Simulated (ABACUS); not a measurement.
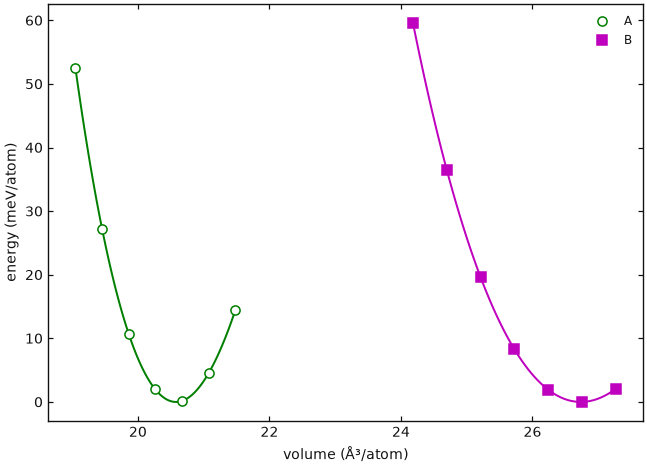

The figure compares two calculations of the energy against volume, each curve from its own zero. The first is for PtSe₂, space group P-3m1 (No. 164).

The cell holds 3 atoms.

How it was computed, with ABACUS 3.10.1: DFT in plane waves or numerical atomic orbitals with pseudopotentials, no spin polarisation; energies at scaled volumes of the given cell, shape and fractions fixed, counted from the fit's minimum, third-order Birch-Murnaghan fit. Level: PBEsol.

k mesh 8×8×5; occupations Fermi–Dirac; smearing width 0.05 eV; potentials PseudoDojo NC SR 0.4.1 PBEsol standard; wave cutoff 1184 eV; density cutoff 4735 eV; program settings basis pw.

In the second, Pt is replaced by Sn on all its sites, which gives SnSe₂ in the same structure.

### Which of A and B is the second calculation, and what did the change do?

B. The equilibrium volume rises from 20.58 to 26.73 Å³/atom (+30 %) and the bulk modulus falls from 127 to 65 GPa (−49 %).

For PtSe₂, limits of the calculation: spin-orbit coupling left out, heavy elements; the atomic fractions, and in a volume scan the shape, are frozen while scaling, which makes layered, chain and framework solids too stiff.

For SnSe₂, limits of the calculation: the atomic fractions, and in a volume scan the shape, are frozen while scaling, which makes layered, chain and framework solids too stiff.

V0 and the bulk modulus come from third-order Birch–Murnaghan fits.

Cost: 16 timed runs behind this (PBEsol equation of state; inputs of 3 atoms) took 16 s to 4 min of wall time each (median 31 s), on 4 MPI ranks of AMD EPYC 9R45 (Zen 5) or Intel Xeon Platinum 8488C (Sapphire Rapids). Launch command: `OMP_NUM_THREADS=1 mpirun -np 4 abacus > log`. The hosts were shared with other jobs.
